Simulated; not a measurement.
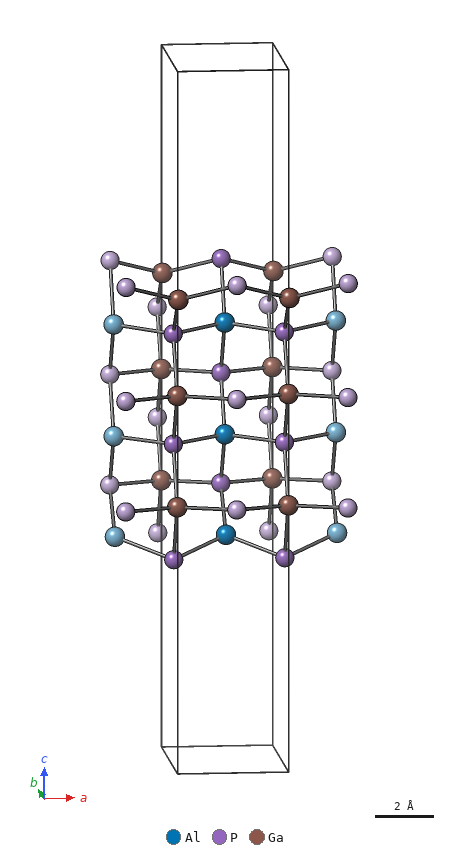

The image is a ball-and-stick drawing of a crystal, viewed from the side at a slight tilt. Atoms at the boundary of the simulation cell (the box) are drawn once for each face, edge or corner they touch. Neighbours across the faces are drawn wherever a bond reaches them, in fainter colours.

AlGaP2, a = 3.86 Å, b = 5.45 Å, c = 24.65 Å, α = 90.00°, β = 90.00°, γ = 90.00°.

The calculation used DFT PBEsol, scalar-relativistic, plane waves, PAW, with E_cut = 420 eV, a 7×5×1 mesh of k-points, Gaussian smearing of 0.05 eV, no spin polarisation.

What is the band gap, if any?

Answer. A semiconductor at this level, with a gap of 1.10 eV on the k-mesh (the true edges may lie between mesh points, so the gap can be somewhat smaller).

The model was built from a structure based on an entry of the Materials Project, from which, or from its relaxed cell, a slab was cut. The atoms were relaxed in a fixed cell with the program, DFT PBEsol, scalar-relativistic, plane waves, PAW.

Time and hardware: the PBEsol relaxation behind this (12 atoms in its input) took 9.6 min of wall time on one thread of Intel Xeon at 2.5 GHz (Skylake/Cascade Lake), with a peak memory of 0.73 GiB. The host was shared, so the time is rough. The program was a development build.
